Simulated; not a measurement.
# Calculations on ScAl

### Vibrations

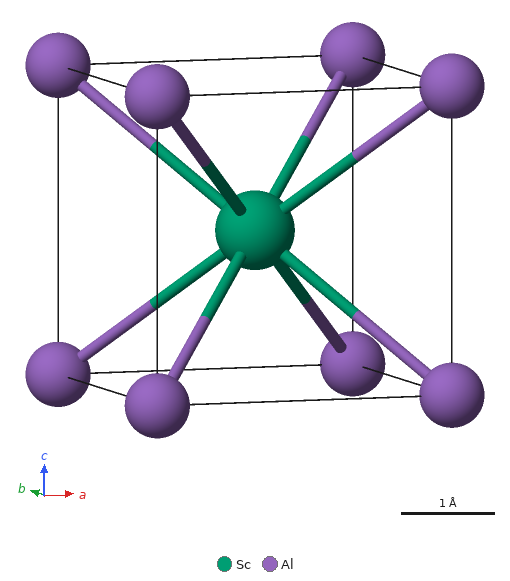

Normal modes of a crystal of ScAl, space group Pm-3m (No. 221), at the zone centre. Style: ball-and-stick. Shown: the cell of the calculation, slightly off an axis.

The calculation used an electronic-structure code, DFT r2SCAN, scalar-relativistic, plane waves, PAW. Set-up: plane-wave cutoff 500 eV; k-point mesh 12 × 12 × 12; occupations fermi dirac; smearing width 0.15 eV; no spin polarisation.

The frequencies depend somewhat on the k-mesh and the smearing.

**Give the spectrum at this point.**

The calculation's cell holds 2 atoms, so there are 3 optical modes, in 1 level. The optical modes span T₁u. No level is unstable.

| level | symmetry | frequency (cm⁻¹) | activity |
| --- | --- | --- | --- |
| 1 | T₁u | 293 | infrared-active |

The crystal is a metal, so free carriers screen the infrared response.

The displacement patterns (one member of each degenerate set):

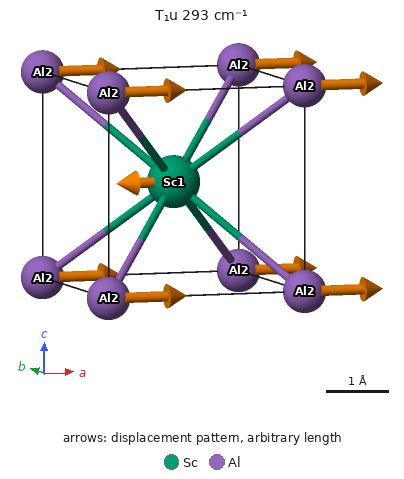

### One mode

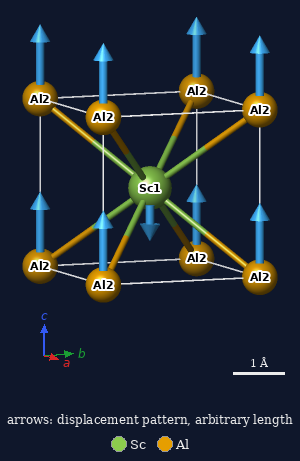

One vibrational mode of solid ScAl at the zone centre. The blue arrows are the displacements of the atoms (eigenvector over the root of the mass), of arbitrary overall length and sign. The picture is a ball-and-stick view of the cell of the calculation, seen slightly off an axis.

All numbers below come from DFT PBEsol, scalar-relativistic, plane waves, PAW. Settings: plane-wave cutoff 420 eV; k-point mesh 12 × 12 × 12; occupations fermi dirac; smearing width 0.15 eV; no spin polarisation.

The frequencies depend somewhat on the k-mesh and the smearing.

**Give the symmetry, activity and frequency of this mode.**

This is the T₁u mode (triply degenerate; one member of the set is drawn) at 289 cm⁻¹, the only optical level, infrared-active by symmetry. The Al sublattice moves against the Sc sublattice, along c; the kinetic energy is shared as Al 62 %, Sc 38 %. The crystal is a metal, so free carriers screen the infrared response.

### Softest mode

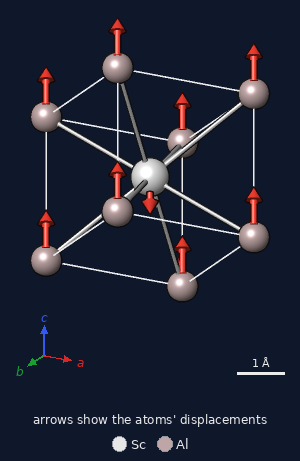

The lowest optical mode of solid ScAl, space group Pm-3m (No. 221), at the zone centre. The red arrows give the relative displacements of the atoms. A ball-and-stick model of the cell of the calculation, seen from a free direction.

Level of theory: DFT LDA, scalar-relativistic, plane waves, PAW.

Input file:
```yaml
crystal:
  lattice:
    - [3.310388631, 0.0, 0.0]
    - [0.0, 3.310388631, 0.0]
    - [0.0, 0.0, 3.310388631]
  atoms:
    - { symbol: Sc, position: [0.5, 0.5, 0.5] }
    - { symbol: Al, position: [0.0, 0.0, 0.0] }
basis:
  ecutwfc: 420
kpoints:
  mp_grid: { grid: [12, 12, 12] }
hamiltonian:
  xc: lda
scf:
  occupations: { method: fermi_dirac, width: 0.15 }
output:
  eigenvalues: true
phonons:
  method: dfpt
  eigenvectors: true
```

Launched with:
```bash
dft run input.yaml --threads 1 --pin off --max-ram 3072MiB --backend cpu --events-out ev --progress --plain --runs-dir out
```

The frequencies depend somewhat on the k-mesh and the smearing.

Is this crystal at a minimum with respect to the drawn distortion?

Yes: this softest mode has a real frequency, and so have all others here. That speaks for this wave vector alone: the rest of the zone wasn't checked in this run. This is the T₁u mode (triply degenerate; one member of the set is drawn) at 36.6 meV, the only optical level, infrared-active by symmetry. The Al sublattice moves against the Sc sublattice, along c; the kinetic energy is shared as Al 62 %, Sc 38 %. The crystal is a metal, so free carriers screen the infrared response.

Wall time of the runs: LDA phonon run, 16 s; PBEsol phonon run, 17 s; r2SCAN phonon run, 79 s. They ran on one thread of Intel Xeon at 2.7 GHz. This isn't a like-for-like benchmark. The hosts were shared, so the times are rough. The program was a development build.
